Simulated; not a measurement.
Re$_{3}$B

Input file:

```
crystal:
  lattice:
    - [1.445, -4.6565, 0.0]
    - [1.445, 4.6565, 0.0]
    - [0.0, 0.0, 7.258]
  atoms:
    - { symbol: Re, position: [0.5738, 0.4262, 0.25] }
    - { symbol: Re, position: [0.4262, 0.5738, 0.75] }
    - { symbol: Re, position: [0.8655, 0.1345, 0.062] }
    - { symbol: Re, position: [0.1345, 0.8655, 0.562] }
    - { symbol: Re, position: [0.1345, 0.8655, 0.938] }
    - { symbol: Re, position: [0.8655, 0.1345, 0.438] }
    - { symbol: B, position: [0.256, 0.744, 0.25] }
    - { symbol: B, position: [0.744, 0.256, 0.75] }
basis:
  ecutwfc: 420
kpoints:
  mp_grid: { grid: [12, 12, 6] }
hamiltonian:
  xc: pbesol
scf:
  occupations: { method: gaussian, width: 0.1 }
output:
  forces: true
  stress: true
  eigenvalues: true
  write_density: true
  write_potential: true
  elf: true
  volumetric_format: npy
relax:
  adjacent_minimum: "off"
  f_tol: 0.005
  max_steps: 80
  cell: { stress_tol: 0.05 }
```

Launched as:

```sh
dft run input.yaml --threads 2 --pin off --max-ram 5120MiB --backend cpu --events-out ev --progress --plain --runs-dir out
```

Below, planes, directions and counts refer to the conventional cell (a = 2.88 Å, b = 9.33 Å, c = 7.27 Å, α = 90.00°, β = 90.00°, γ = 90.00°).

The fields are those of the run's last geometry, not of the input's.

Space group Cmcm; computed without spin polarisation.

Level of theory: DFT PBEsol, scalar-relativistic, plane waves, PAW.

> Predict the valence pseudo-density and electron localisation function between the atoms.

Re–B (2.21 Å): the density is about 0.68 e/Å³ at the midpoint, with its minimum of 0.61 e/Å³ about 1.3 Å from Re; the ELF peaks at about 0.65 in the valence shell of B, 0.7 Å from its nucleus, and is about 0.35 at the midpoint.

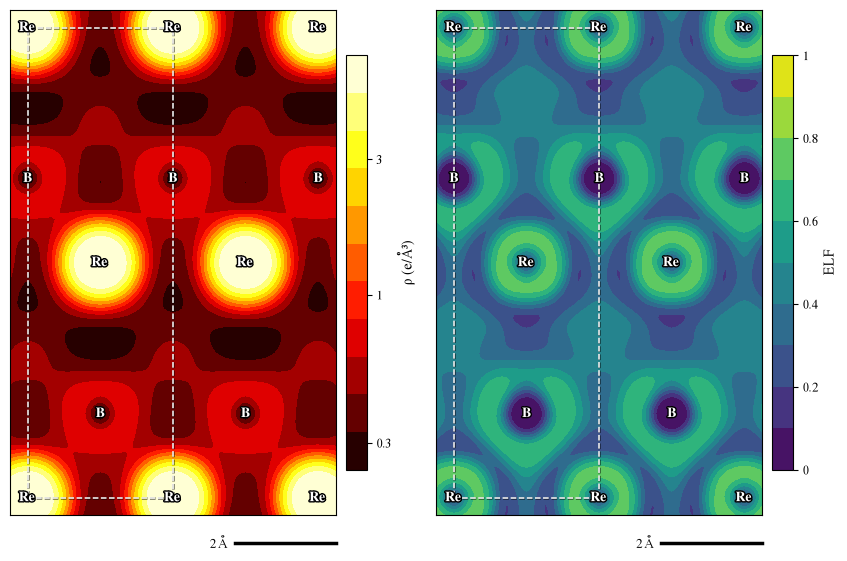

Computed valence pseudo-density and electron localisation function on the (001) plane of the conventional cell, in this order. 

Core electrons are frozen (PAW), and the valence fields are smoothed inside the atomic spheres.

A run of the PBEsol cell relaxation behind this (8 atoms in its input) took 2.8 min of wall time on 2 threads of Arm Neoverse V2, with a peak memory of 0.91 GiB. The host was shared, so the time is rough. The program was a development build.
